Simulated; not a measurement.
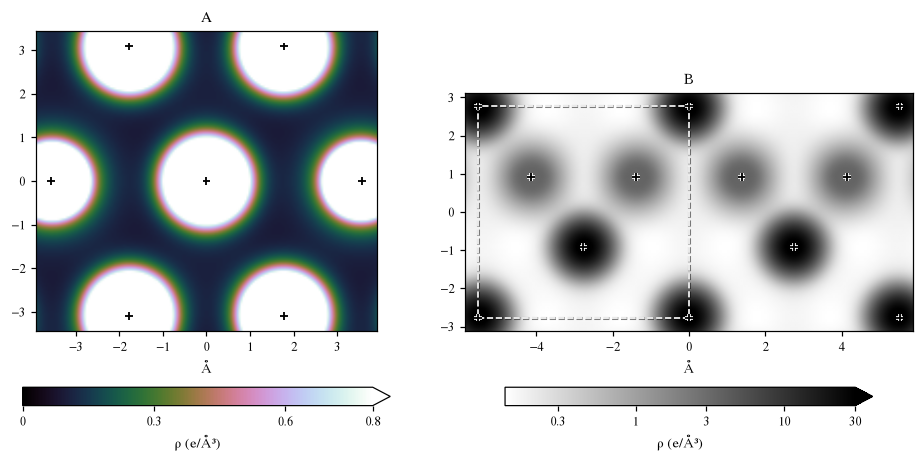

The valence electron density of 2 systems, each on a plane through atoms (crosses mark nuclei in the plane).

Theory: Kohn-Sham DFT of a periodic cell, PBEsol, built-in PAW.

System 1: HfN, the (110) plane of the conventional cell. Space group P6₃/mmc; a structure from a database of computed crystals, not necessarily the ambient phase; computed pressure about −16 GPa in this cell.

System 2: La$_{3}$In, the (111) plane of the conventional cell. Space group Pm-3m.

```xyz
4
Lattice="5.0409 0.0000 0.0000 0.0000 5.0409 0.0000 0.0000 0.0000 5.0409" Properties=species:S:1:pos:R:3 pbc="T T T"
La    2.5205    2.5205    0.0000
La    2.5205    0.0000    2.5205
La    0.0000    2.5205    2.5205
In    0.0000    0.0000    0.0000
```

Match each panel to its system.

Answer. Panel A is system 2, La$_{3}$In: the plane holds La and In. La–La (3.56 Å): ρ is about 0.11 e/Å³ halfway. Panel B is system 1, HfN: the plane holds Hf and N. Hf–N (2.30 Å): the density is about 0.48 e/Å³ at the midpoint.

Time and hardware: of two timed runs behind this (PBEsol single point; inputs of 4 atoms), the shorter took 2.7 s of wall time and the longer 4.9 s, on one thread of Intel Xeon at 2.3 GHz. The hosts were shared, so the times are rough. The program was a development build.
